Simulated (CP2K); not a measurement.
## TlI: single-point calculation

System: TlI (Pm-3m, 2 atoms in the cell).
Method: with the settings of its input (CP2K 2026.2).

The structure derives from an entry of the Crystallography Open Database. The geometry comes from this level: r2scan-rvv10. It belongs to a series of runs on one base structure; here: XC_FUNCTIONAL = OLYP.

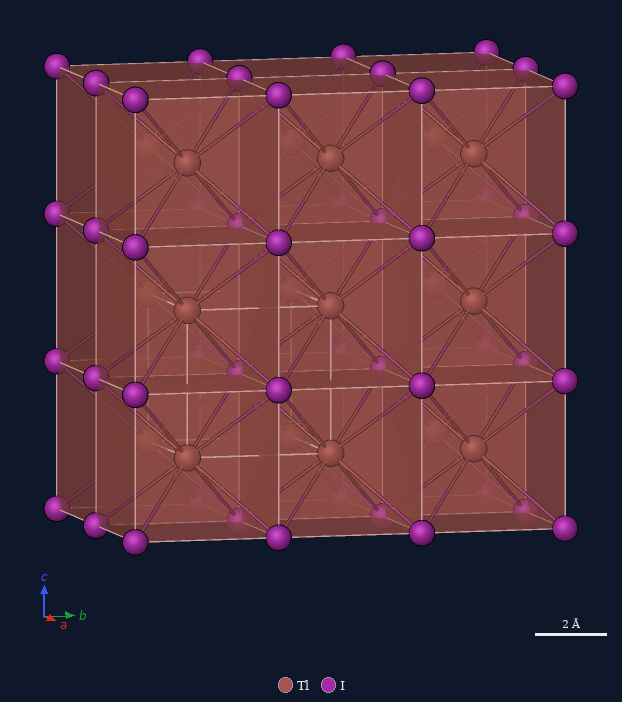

Fig. 1: The structure (polyhedral view of the cell of the calculation, repeated 1 × 2 × 2, seen slightly off an axis; polyhedra are completed across the faces of the cell).

Input
```
&GLOBAL
 PROJECT run
 RUN_TYPE ENERGY_FORCE
 PRINT_LEVEL LOW
&END GLOBAL
&FORCE_EVAL
 METHOD QS
 STRESS_TENSOR ANALYTICAL
 &DFT
  BASIS_SET_FILE_NAME BASIS_MOLOPT
  POTENTIAL_FILE_NAME GTH_POTENTIALS
  &QS
   EXTRAPOLATION USE_GUESS
  &END QS
  &MGRID
   CUTOFF 350
   REL_CUTOFF 50
  &END MGRID
  &XC
   &XC_FUNCTIONAL OLYP
   &END XC_FUNCTIONAL
  &END XC
  &KPOINTS
   SCHEME MONKHORST-PACK 5 5 5
   SYMMETRY F
   FULL_GRID F
  &END KPOINTS
  &SCF
   ADDED_MOS 8
   EPS_SCF 1e-6
   MAX_SCF 80
   &DIAGONALIZATION
   &END DIAGONALIZATION
   &MIXING
    METHOD BROYDEN_MIXING
    ALPHA 0.3
   &END MIXING
   &SMEAR
    METHOD FERMI_DIRAC
    ELECTRONIC_TEMPERATURE [K] 232
   &END SMEAR
   &PRINT
    &ITERATION_INFO
    &END ITERATION_INFO
   &END PRINT
  &END SCF
  &PRINT
   &BAND_STRUCTURE
    FILE_NAME bands.bs
    ADDED_MOS 6
    &KPOINT_SET
     UNITS B_VECTOR
     SPECIAL_POINT 0.00000000 0.00000000 0.00000000
     NPOINTS 0
    &END KPOINT_SET
    &KPOINT_SET
     UNITS B_VECTOR
     SPECIAL_POINT 0.00000000 0.50000000 0.00000000
     NPOINTS 0
    &END KPOINT_SET
    &KPOINT_SET
     UNITS B_VECTOR
     SPECIAL_POINT 0.50000000 0.50000000 0.00000000
     NPOINTS 0
    &END KPOINT_SET
    &KPOINT_SET
     UNITS B_VECTOR
     SPECIAL_POINT 0.50000000 0.50000000 0.50000000
     NPOINTS 0
    &END KPOINT_SET
    &KPOINT_SET
     UNITS B_VECTOR
     SPECIAL_POINT 0.17187500 0.17187500 0.17187500
     NPOINTS 0
    &END KPOINT_SET
   &END BAND_STRUCTURE
  &END PRINT
 &END DFT
 &SUBSYS
  &CELL
   A 4.18642486 0.00000000 0.00000000
   B 0.00000000 4.18642486 0.00000000
   C 0.00000000 0.00000000 4.18642486
  &END CELL
  &COORD
   SCALED
   Tl -0.00000000 0.00000000 0.00000000
   I 0.50000000 0.50000000 0.50000000
  &END COORD
  &KIND Tl
   BASIS_SET SZV-MOLOPT-SR-GTH
   POTENTIAL GTH-PBE
  &END KIND
  &KIND I
   BASIS_SET SZV-MOLOPT-SR-GTH
   POTENTIAL GTH-PBE
  &END KIND
 &END SUBSYS
 &PRINT
  &STRESS_TENSOR
  &END STRESS_TENSOR
  &FORCES
  &END FORCES
 &END PRINT
&END FORCE_EVAL
```

Run on 2 threads of Arm Neoverse V2, 24 GiB of memory available, shared host.

Launch command:
```bash
cp2k.psmp -i run.inp
```

Log
```
24ikgg

 CP2K| version string:                                       CP2K version 2026.2
 CP2K|            -lib tblite libvori libbqb
 CP2K| Input file name                                                   run.inp

 GLOBAL| Force Environment number                                              1
 GLOBAL| Cholesky decomposition library                                ScaLAPACK
 GLOBAL| Direct generalized diagonalization requested                          F
 GLOBAL| Matrix multiplication library                                 ScaLAPACK

 GENERATE|  Preliminary Number of Bonds generated:                             0
 GENERATE|  Achieved consistency in connectivity generation.

 *******************************************************************************
 *******************************************************************************
 **                                                                           **
 **     #####                         ##              ##                      **
 **    ##   ##            ##          ##              ##                      **
 **   ##     ##                       ##            ######                    **
 **   ##     ##  ##   ##  ##   #####  ##  ##   ####   ##    #####    #####    **
 **   ##     ##  ##   ##  ##  ##      ## ##   ##      ##   ##   ##  ##   ##   **
 **   ##  ## ##  ##   ##  ##  ##      ####     ###    ##   ######   ######    **
 **    ##  ###   ##   ##  ##  ##      ## ##      ##   ##   ##       ##        **
 **     #######   #####   ##   #####  ##  ##  ####    ##    #####   ##        **
 **           ##                                                    ##        **
 **                                                                           **
 **                                                ... make the atoms dance   **
 **                                                                           **
 **                      J. Chem. Phys. 152, 194103 (2020)                    **
 **                                                                           **
 *******************************************************************************

 *** available. The full set of unoccupied MOs will be used. Use           ***
 *** 'ADDED_MOS -1' to always use all available MOs and to get rid of this ***
 *** warning.                                                              ***

 TOTAL NUMBERS AND MAXIMUM NUMBERS

  Total number of            - Atomic kinds:                                   2
                             - Atoms:                                          2
                             - Shell sets:                                     2
                             - Shells:                                         5
                             - Primitive Cartesian functions:                 11
                             - Cartesian basis functions:                     14
                             - Spherical basis functions:                     13

  Maximum angular momentum of- Orbital basis functions:                        2
                             - Local part of the GTH pseudopotential:          0
                             - Non-local part of the GTH pseudopotential:      4

 SCF PARAMETERS         Density guess:                                    ATOMIC
                        --------------------------------------------------------
                        max_scf:                                              80
                        max_scf_history:                                       0
                        max_diis:                                              4
                        --------------------------------------------------------
                        eps_scf:                                        1.00E-06
                        eps_scf_history:                                0.00E+00
                        eps_diis:                                       1.00E-01
                        eps_eigval:                                     1.00E-05
                        --------------------------------------------------------
                        level_shift [a.u.]:                             0.000000
                        added MOs                                         3    0
                        --------------------------------------------------------
                        Mixing method:                            BROYDEN_MIXING
                                                charge density mixing in g-space
                        --------------------------------------------------------
                        Smear method:                                FERMI_DIRAC
                        Electronic temperature [K]:                        232.0
                        Electronic temperature [a.u.]:                  7.35E-04
                        Accuracy threshold:                             1.00E-10
                        --------------------------------------------------------
                        No outer SCF

 Extrapolation method: initial_guess

 Number of electrons:                                                         20
 Number of occupied orbitals:                                                 10
 Number of molecular orbitals:                                                13

 Number of orbital functions:                                                 13
 Number of independent orbital functions:                                     13

 SCF WAVEFUNCTION OPTIMIZATION

  ------------------------------------------------------------------------------
     1 NoMix/Diag. 0.30E+00    0.1     0.28029681       -61.3587986804 -6.14E+01
     2 Broy./Diag. 0.30E+00    0.1     0.03547278       -61.1701234611  1.89E-01
     3 Broy./Diag. 0.30E+00    0.1     0.07211647       -61.3438225399 -1.74E-01
     4 Broy./Diag. 0.30E+00    0.1     0.01028117       -61.4047250116 -6.09E-02
     5 Broy./Diag. 0.30E+00    0.1     0.00676037       -61.3928660789  1.19E-02
     6 Broy./Diag. 0.30E+00    0.1     0.00100582       -61.3984678819 -5.60E-03
     7 Broy./Diag. 0.30E+00    0.1     0.00031983       -61.3960866321  2.38E-03
     8 Broy./Diag. 0.30E+00    0.1     0.00002355       -61.3962851416 -1.99E-04
     9 Broy./Diag. 0.30E+00    0.1     0.00000099       -61.3962445643  4.06E-05

  *** SCF run converged in     9 steps ***

  Electronic density on regular grids:        -19.9999999990        0.0000000010
  Core density on regular grids:               19.9999999970       -0.0000000030
  Total charge density on r-space grids:       -0.0000000020
  Total charge density g-space grids:          -0.0000000020

  Overlap energy of the core charge distribution:               0.00000000000000
  Self energy of the core charge distribution:               -111.36333029800599
  Core Hamiltonian energy:                                     30.87677662930836
  Hartree energy:                                              28.06314653791005
  Exchange-correlation energy:                                 -8.97283743354818
  Electronic entropic energy:                                  -0.00000000000000
  Fermi energy:                                                 0.20291312245020

  Total energy:                                               -61.39624456433576
  Total energy (extrapolated to T->0):                        -61.39624456433576

 KPOINTS| Band Structure Calculation
 KPOINTS| Number of k-point sets                                               5
 KPOINTS| Number of added MOs/bands                                            6
 KPOINTS| Number of k-points in set    1                                       1
 KPOINTS| In units of b-vector [2pi/Bohr]
 KPOINTS| Special point     1 not specifi     0.000000     0.000000     0.000000
 KPOINTS| Time for k-point line                                            0.001
 KPOINTS| Number of k-points in set    2                                       1
 KPOINTS| In units of b-vector [2pi/Bohr]
 KPOINTS| Special point     1 not specifi     0.000000     0.500000     0.000000
 KPOINTS| Time for k-point line                                            0.001
 KPOINTS| Number of k-points in set    3                                       1
 KPOINTS| In units of b-vector [2pi/Bohr]
 KPOINTS| Special point     1 not specifi     0.500000     0.500000     0.000000
 KPOINTS| Time for k-point line                                            0.001
 KPOINTS| Number of k-points in set    4                                       1
 KPOINTS| In units of b-vector [2pi/Bohr]
 KPOINTS| Special point     1 not specifi     0.500000     0.500000     0.500000
 KPOINTS| Time for k-point line                                            0.001
 KPOINTS| Number of k-points in set    5                                       1
 KPOINTS| In units of b-vector [2pi/Bohr]
 KPOINTS| Special point     1 not specifi     0.171875     0.171875     0.171875
 KPOINTS| Time for k-point line                                            0.001

 ENERGY| Total FORCE_EVAL ( QS ) energy [hartree]            -61.396244137492694

 FORCES| Atomic forces [hartree/bohr]
 FORCES|   Atom     x               y               z               |f|
 FORCES|      1  4.68782452E-10  4.68783556E-10  4.68788404E-10   8.11959098E-10
 FORCES|      2 -1.97158134E-11 -1.97145467E-11 -1.97155216E-11   3.41478907E-11
 FORCES| Sum     4.49066638E-10  4.49069010E-10  4.49072882E-10
 FORCES| Total atomic force                                       7.77811208E-10

 STRESS| Analytical stress tensor [bar]
 STRESS|                        x                   y                   z
 STRESS|      x        6.21656481593E+04   1.99915685609E-04   1.99916667713E-04
 STRESS|      y        1.99915685609E-04   6.21656481593E+04   1.99915403148E-04
 STRESS|      z        1.99916667713E-04   1.99915403148E-04   6.21656481593E+04
 STRESS| 1/3 Trace                                             6.21656481593E+04
 STRESS| Determinant                                           2.40243362830E+14

 STRESS| Eigenvectors and eigenvalues of the analytical stress tensor [bar]
 STRESS|                        1                   2                   3
 STRESS| Eigenvalues   6.21656479594E+04   6.21656479594E+04   6.21656485591E+04
 STRESS|      x          -0.333396671461     -0.745323812155      0.577355241159
 STRESS|      y          -0.478769741255      0.661398147061      0.577349136938
 STRESS|      z           0.812173746385      0.083933938896      0.577346429437
```

File bands.bs
```
# Set 1: 1 special points, 1 k-points, 13 bands
#  Special point 1          0.00000000     0.00000000     0.00000000  not specified
#  Point 1      Spin 1:     0.00000000     0.00000000     0.00000000       1.00000000
#   Band    Energy [eV]     Occupation
       1    -7.72518851     2.00000000
       2    -7.07664306     2.00000000
       3    -7.07664306     2.00000000
       4    -6.97608098     2.00000000
       5    -6.97608098     2.00000000
       6    -6.97608098     2.00000000
       7    -0.88220822     2.00000000
       8     2.90423935     2.00000000
       9     2.90423935     2.00000000
      10     2.90423935     2.00000000
      11    10.28856835     0.00000000
      12    10.28856835     0.00000000
      13    10.28856835     0.00000000
# Set 2: 1 special points, 1 k-points, 13 bands
#  Special point 1          0.00000000     0.50000000     0.00000000  not specified
#  Point 1      Spin 1:     0.00000000     0.50000000     0.00000000       1.00000000
#   Band    Energy [eV]     Occupation
       1    -7.34489162     2.00000000
       2    -7.07209401     2.00000000
       3    -7.01239301     2.00000000
       4    -7.01239301     2.00000000
       5    -6.99783532     2.00000000
       6    -6.97330997     2.00000000
       7    -2.00304129     2.00000000
       8     3.58035773     2.00000000
       9     3.58035773     2.00000000
      10     3.80110851     2.00000000
      11     6.13044346     0.00000000
      12     9.00866908     0.00000000
      13     9.00866908     0.00000000
# Set 3: 1 special points, 1 k-points, 13 bands
#  Special point 1          0.50000000     0.50000000     0.00000000  not specified
#  Point 1      Spin 1:     0.50000000     0.50000000     0.00000000       1.00000000
#   Band    Energy [eV]     Occupation
       1    -7.49344996     2.00000000
       2    -7.03233991     2.00000000
       3    -7.00109152     2.00000000
       4    -7.00109152     2.00000000
       5    -6.94172458     2.00000000
       6    -6.54904343     2.00000000
       7    -0.66861888     2.00000000
       8     1.05686997     2.00000000
       9     1.05686997     2.00000000
      10     3.71781362     2.00000000
      11     8.80913503     0.00000000
      12     8.80913503     0.00000000
      13     9.85658672     0.00000000
# Set 4: 1 special points, 1 k-points, 13 bands
#  Special point 1          0.50000000     0.50000000     0.50000000  not specified
#  Point 1      Spin 1:     0.50000000     0.50000000     0.50000000       1.00000000
#   Band    Energy [eV]     Occupation
       1    -7.05478270     2.00000000
       2    -7.05478270     2.00000000
       3    -7.05478270     2.00000000
       4    -6.93993059     2.00000000
       5    -6.93993059     2.00000000
       6    -6.85088402     2.00000000
       7    -0.00860049     2.00000000
       8     2.23626435     2.00000000
       9     2.23626435     2.00000000
      10     2.23626435     2.00000000
      11     5.70921197     0.00000000
      12     5.70921197     0.00000000
      13     5.70921197     0.00000000
# Set 5: 1 special points, 1 k-points, 13 bands
#  Special point 1          0.17187500     0.17187500     0.17187500  not specified
#  Point 1      Spin 1:     0.17187500     0.17187500     0.17187500       1.00000000
#   Band    Energy [eV]     Occupation
       1    -7.51941163     2.00000000
       2    -7.04241721     2.00000000
       3    -7.04241721     2.00000000
       4    -6.99334200     2.00000000
       5    -6.99334200     2.00000000
       6    -6.93478868     2.00000000
       7    -1.30003615     2.00000000
       8     2.50237978     2.00000000
       9     2.50237978     2.00000000
      10     3.90788572     2.00000000
      11     8.38575092     0.00000000
      12     9.18203637     0.00000000
      13     9.18203637     0.00000000
```

Summary

```csv
quantity,value
outcome,converged
space group (tolerance 0.01 Å),Pm-3m (221)
electrons treated,20
free energy,−1670.6769 eV
band gap,1.80 eV
pressure,6.22 GPa
largest force (length of the vector),under 0.001 eV/Å
wall time,1.8 s (CPU time 3.1 s)
peak memory,0.2 GiB
```

Notes

Settings noted for this run: XC_FUNCTIONAL = OLYP. Spin–orbit coupling is left out, which matters for Tl. The cell is under a pressure of 6.2 GPa at this level, so it is not at its volume of zero pressure.
